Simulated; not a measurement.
# LiB$_{24}$N$_{24}$: geometry relaxation (part 5 of 5)

Continued. System: LiB$_{24}$N$_{24}$ (defect cell, 49 atoms in the cell). Method: DFT PBE, scalar-relativistic, plane waves, PAW, spin-polarised; cutoff 420 eV, 3×3×3 k-mesh, Gaussian smearing of 0.01 eV, collinear spins. The structure derives from a Materials Project entry. It belongs to a series of runs on one base structure; here: Li interstitial, charge +0, atoms relaxed at the host's cell.

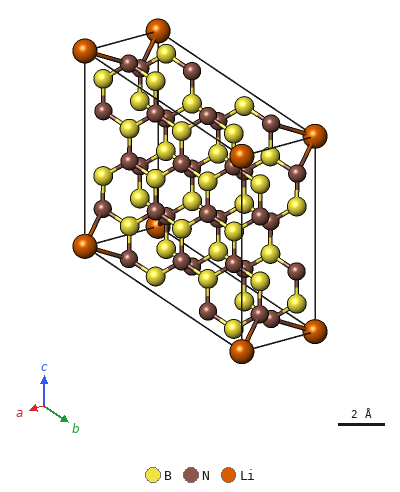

*The geometry at step 4 of the log (ball-and-stick view of the cell of the calculation, seen slightly off an axis).*

### Input
```yaml
crystal:
  lattice:
    - [0.0, 0.0, 8.3431560662]
    - [7.5365434625, -4.3512253968, 0.0]
    - [0.0, 8.7024507937, 0.0]
  atoms:
    - { symbol: B, position: [0.25, 0.0, 0.1666666667], spin: 0.077 }
    - { symbol: B, position: [0.25, 0.5, 0.1666666667] }
    - { symbol: B, position: [0.25, 0.3333333333, 0.3333333333] }
    - { symbol: B, position: [0.25, 0.1666666667, 0.5] }
    - { symbol: B, position: [0.25, 0.0, 0.6666666667] }
    - { symbol: B, position: [0.25, 0.8333333333, 0.3333333333] }
    - { symbol: B, position: [0.25, 0.6666666667, 0.5] }
    - { symbol: B, position: [0.25, 0.5, 0.6666666667] }
    - { symbol: B, position: [0.25, 0.3333333333, 0.8333333333] }
    - { symbol: B, position: [0.25, 0.1666666667, 0.0], spin: 0.077 }
    - { symbol: B, position: [0.25, 0.8333333333, 0.8333333333], spin: 0.077 }
    - { symbol: B, position: [0.25, 0.6666666667, 0.0] }
    - { symbol: B, position: [0.75, 0.1666666667, 0.1666666667], spin: 0.077 }
    - { symbol: B, position: [0.75, 0.6666666667, 0.1666666667] }
    - { symbol: B, position: [0.75, 0.5, 0.3333333333] }
    - { symbol: B, position: [0.75, 0.3333333333, 0.5] }
    - { symbol: B, position: [0.75, 0.1666666667, 0.6666666667] }
    - { symbol: B, position: [0.75, 0.0, 0.3333333333] }
    - { symbol: B, position: [0.75, 0.8333333333, 0.5] }
    - { symbol: B, position: [0.75, 0.6666666667, 0.6666666667] }
    - { symbol: B, position: [0.75, 0.5, 0.8333333333] }
    - { symbol: B, position: [0.75, 0.3333333333, 0.0] }
    - { symbol: B, position: [0.75, 0.0, 0.8333333333], spin: 0.077 }
    - { symbol: B, position: [0.75, 0.8333333333, 1.0], spin: 0.077 }
    - { symbol: "N", position: [0.75, 0.0, 0.1666666667], spin: 0.077 }
    - { symbol: "N", position: [0.75, 0.5, 0.1666666667] }
    - { symbol: "N", position: [0.75, 0.3333333333, 0.3333333333] }
    - { symbol: "N", position: [0.75, 0.1666666667, 0.5] }
    - { symbol: "N", position: [0.75, 0.0, 0.6666666667] }
    - { symbol: "N", position: [0.75, 0.8333333333, 0.3333333333] }
    - { symbol: "N", position: [0.75, 0.6666666667, 0.5] }
    - { symbol: "N", position: [0.75, 0.5, 0.6666666667] }
    - { symbol: "N", position: [0.75, 0.3333333333, 0.8333333333] }
    - { symbol: "N", position: [0.75, 0.1666666667, 0.0], spin: 0.077 }
    - { symbol: "N", position: [0.75, 0.8333333333, 0.8333333333], spin: 0.077 }
    - { symbol: "N", position: [0.75, 0.6666666667, 0.0] }
    - { symbol: "N", position: [0.25, 0.1666666667, 0.1666666667], spin: 0.077 }
    - { symbol: "N", position: [0.25, 0.6666666667, 0.1666666667] }
    - { symbol: "N", position: [0.25, 0.5, 0.3333333333] }
    - { symbol: "N", position: [0.25, 0.3333333333, 0.5] }
    - { symbol: "N", position: [0.25, 0.1666666667, 0.6666666667] }
    - { symbol: "N", position: [0.25, 0.0, 0.3333333333] }
    - { symbol: "N", position: [0.25, 0.8333333333, 0.5] }
    - { symbol: "N", position: [0.25, 0.6666666667, 0.6666666667] }
    - { symbol: "N", position: [0.25, 0.5, 0.8333333333] }
    - { symbol: "N", position: [0.25, 0.3333333333, 0.0] }
    - { symbol: "N", position: [0.25, 0.0, 0.8333333333], spin: 0.077 }
    - { symbol: "N", position: [0.25, 0.8333333333, 1.0], spin: 0.077 }
    - { symbol: Li, position: [0.0, 0.0, 0.0], spin: 0.077 }
  host:
    lattice:
      - [2.5121811542, 0.0, 0.0]
      - [-1.2560905771, 2.1756126984, 0.0]
      - [0.0, 0.0, 8.3431560662]
    atoms:
      - { symbol: B, position: [0.3333333333, 0.6666666667, 0.25] }
      - { symbol: B, position: [0.6666666667, 0.3333333333, 0.75] }
      - { symbol: "N", position: [0.3333333333, 0.6666666667, 0.75] }
      - { symbol: "N", position: [0.6666666667, 0.3333333333, 0.25] }
basis:
  ecutwfc: 420
  xc_grid: 2
kpoints:
  mp_grid: { grid: [3, 3, 3], shift: [0.0, 0.0, 0.0] }
hamiltonian:
  xc: pbe
scf:
  occupations: { method: gaussian, width: 0.01 }
output:
  forces: true
  stress: false
  eigenvalues: true
  populations: true
  charged_corrections:
    defect_position: [0.0, 0.0, 0.0]
    epsilon: [[5.4678, 0.0, 0.0], [0.0, 5.4678, 0.0], [0.0, 0.0, 2.1413]]
  write_density: true
  write_potential: true
  elf: true
  volumetric_format: npy
magnetization:
  spin_polarized: true
relax:
  adjacent_minimum: "off"
  f_tol: 0.025
  max_steps: 45
```

Launched with:
```bash
dft run input.yaml --threads 4 --pin off --max-ram 8192MiB --backend cpu --events-out ev --progress --plain --runs-dir out
```

### Key numbers

```csv
quantity,value
outcome,converged
electrons treated,195
free energy,−13221.0286 eV
Fermi energy,7.185 eV
gap on the k-point mesh,none (metallic)
net moment of the cell,0.00 μB
integrated absolute moment,0.00 μB
final volume,547.20 Å³
largest force (length of the vector) at the end,0.018 eV/Å
hardware,"4 threads of Arm Neoverse V1, 24 GiB of memory available, shared host"
wall time,5.4 min (CPU time 22 min)
peak memory,2.6 GiB
```

Warnings of the run: some starting moments were not kept.
